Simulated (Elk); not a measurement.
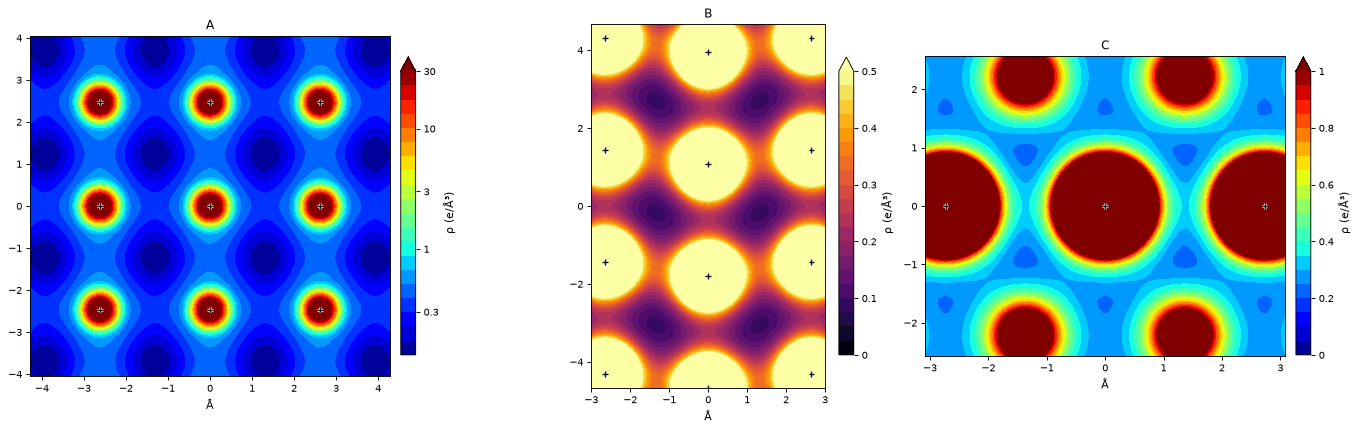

The total electron density of 3 systems, each on a plane through atoms (crosses mark nuclei in the plane).

All numbers below come from Kohn-Sham DFT of a periodic cell, PBE, APW+lo converged (Elk).

System 1: Ge, the (100) plane of the conventional cell. Space group Imma; a cell that goes back to a database of computed crystals (as listed there, or changed since), not necessarily the ambient phase.

```yaml
crystal:
  lattice:
    - [4.99180, 0.00000, 0.00000]
    - [0.00000, 5.30173, 0.00000]
    - [0.00000, 0.00000, 2.87389]
  atoms:
    - { symbol: Ge, position: [0.00000, 0.75000, 0.06406] }
    - { symbol: Ge, position: [0.50000, 0.25000, 0.56406] }
    - { symbol: Ge, position: [0.00000, 0.25000, 0.93594] }
    - { symbol: Ge, position: [0.50000, 0.75000, 0.43594] }
```

System 2: Si, the (010) plane of the conventional cell. Space group P6/mmm; a cell that goes back to a database of computed crystals (as listed there, or changed since), not necessarily the ambient phase.

```yaml
crystal:
  lattice:
    - [2.62054, 0.00000, 0.00000]
    - [-1.31027, 2.26946, 0.00000]
    - [0.00000, 0.00000, 2.46635]
  atoms:
    - { symbol: Si, position: [0.00000, 0.00000, 0.00000] }
```

System 3: Rh, the (010) plane of the conventional cell. Space group P6₃/mmc; a cell that goes back to a database of computed crystals (as listed there, or changed since), not necessarily the ambient phase.

```
Rh
1.0
     2.73098    0.00000    0.00000
    -1.36549    2.36510    0.00000
     0.00000    0.00000    4.42849
Rh
2
Direct
  0.33333 0.66667 0.25000
  0.66667 0.33333 0.75000
```

**Which map belongs to which system?**

Panel A is system 2, Si: the plane holds Si. Si–Si (2.47 Å): ρ at the midpoint is about 0.46 e/Å³. Panel B is system 1, Ge: the plane holds Ge. Ge–Ge (2.68 Å): ρ at the midpoint is about 0.34 e/Å³. Panel C is system 3, Rh: the plane holds Rh. Rh–Rh (2.73 Å): the density is about 0.34 e/Å³ at the midpoint.

Time and hardware: 3 timed runs behind this (PBE single point) took 22 s to 5.1 min of wall time each, on 2 threads of Arm Neoverse V2 or Intel Xeon Platinum 8488C (Sapphire Rapids). Launch command: `OMP_NUM_THREADS=2 elk`. The hosts were shared with other jobs, which can slow a run.
